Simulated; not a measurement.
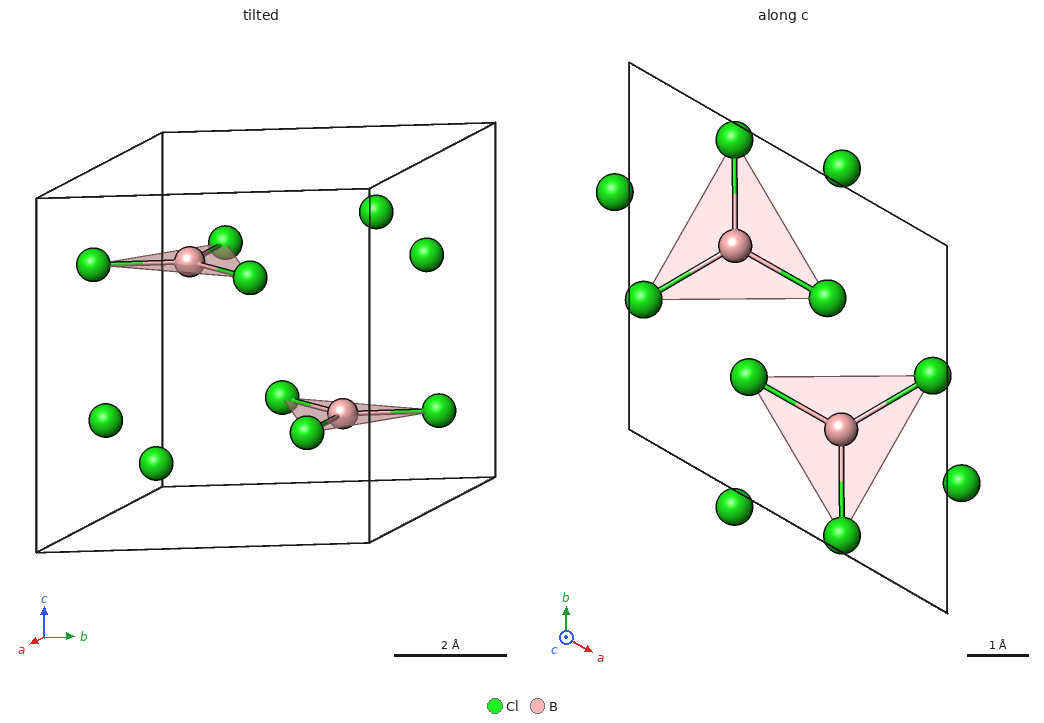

Figure: polyhedral view slightly off an axis and along the c axis. The wireframe shows the conventional unit cell. A few atoms beyond the faces are included. Cell: a = 6.06 Å, b = 6.06 Å, c = 6.52 Å, α = 90.00°, β = 90.00°, γ = 120.00°.

About the cell: it is a structure as deposited in the Crystallography Open Database, scaled to 98.8 % of the listed volume, and it is unrelaxed. It went into a calculation with the program.

Q: Give a description of the structure.

A: Its composition is BCl3. It belongs to space group P6_3/m (No. 176) and has a primitive hexagonal lattice. With Z = 2, the cell contains 2 B, 6 Cl. The polyhedra are BCl3 triangles; they share no atoms with one another. The coordination shell of Cl holds one B at about 1.8 Å. The coordination shell of B holds three Cl in a trigonal planar arrangement at about 1.8 Å. The bonds build separate BCl3 groups.

Run with DFT, PAW plane waves, r2SCAN and these settings: a cutoff energy of 500 eV, Brillouin-zone sampling on a 5×5×4 mesh, Methfessel-Paxton smearing of 0.17 eV, no spin polarisation.

Q: Does it come out as a metal, or with a gap?

A: An insulator at this level, with a gap of 4.87 eV on the k-mesh.

Q: Predict the Bader charges.

A: B +2.11 e; Cl -0.70 e.

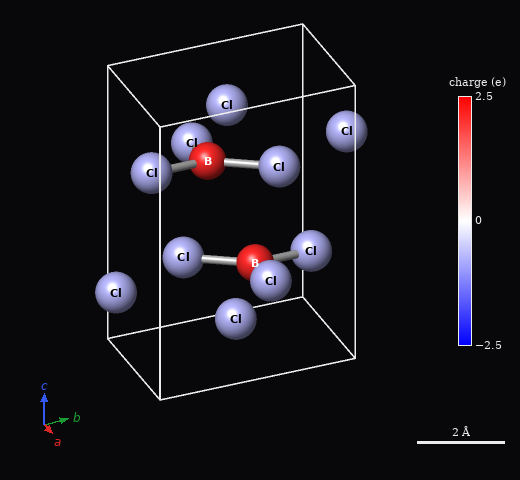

The atoms coloured by those charges. The run's cell of 8 atoms is drawn.

Q: Can this geometry be taken as optimised?

A: No. The largest force is 0.31 eV/Å, on Cl. The pressure is -0.4 GPa. The stress isn't hydrostatic: its largest component is 0.9 GPa in size.

The run behind this (8 atoms in its input) took 99 s on one thread (processor not recorded). The program was a development build.
